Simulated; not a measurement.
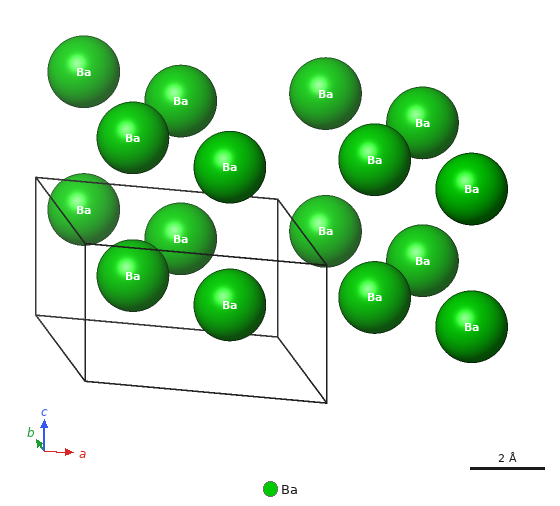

The starting point is a symmetric starting cell of Ba. Style: spheres-only. Shown: the cell of the calculation, repeated 2 × 2 × 2 with one cell outlined, slightly off an axis.

The calculation used DFT r2SCAN, scalar-relativistic, plane waves, PAW. (plane-wave cutoff 500 eV; k-point mesh 6 × 6 × 10; occupations gaussian; smearing width 0.1 eV; no spin polarisation)

Change: The cell is strained by +1.8 % along c and +4.8 % across it (volume +11.7 %), the atoms keeping their fractional coordinates. No relaxation follows. The starting cell wasn't computed here and needn't be at equilibrium, so pressure and forces aren't due to the change alone.

Input
```yaml
crystal:
  lattice:
    - [7.3288000235, 0.0, 0.0]
    - [-3.6644000118, 6.3469269996, 0.0]
    - [0.0, 0.0, 3.9780425007]
  atoms:
    - { symbol: Ba, position: [0.33333333, 0.66666667, 0.5] }
    - { symbol: Ba, position: [0.66666667, 0.33333333, 0.5] }
basis:
  ecutwfc: 500
kpoints:
  mp_grid: { grid: [6, 6, 10] }
hamiltonian:
  xc: r2scan
scf:
  occupations: { method: gaussian, width: 0.1 }
output:
  forces: true
  stress: true
  eigenvalues: true
```

Run as
```bash
dft run input.yaml --threads 1 --pin off --max-ram 2560MiB --backend cpu --events-out ev --progress --plain --runs-dir out
```

Predict the response.

Near-neighbour distances before and after: Ba–Ba 4.039 → 4.231 Å, Ba–Ba 3.909 → 3.978 Å. The space group stays P6/mmm (No. 191). The pressure is −0.2 GPa (not all of it need come from the change, since the unchanged cell can be under pressure at this level too). The principal stresses (compression positive) are −0.3 GPa along c and −0.1 GPa across it. All forces vanish by symmetry.

Drawn alike, the variant:

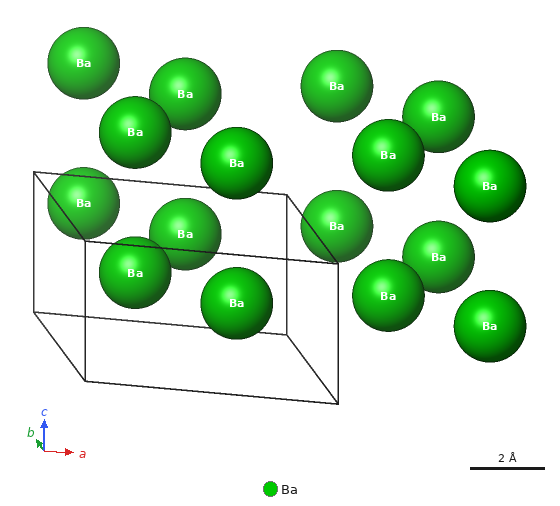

Timing: the r2SCAN single point behind this (2 atoms in its input) took 33 s (wall time) on one thread (processor not recorded). The program was a development build.
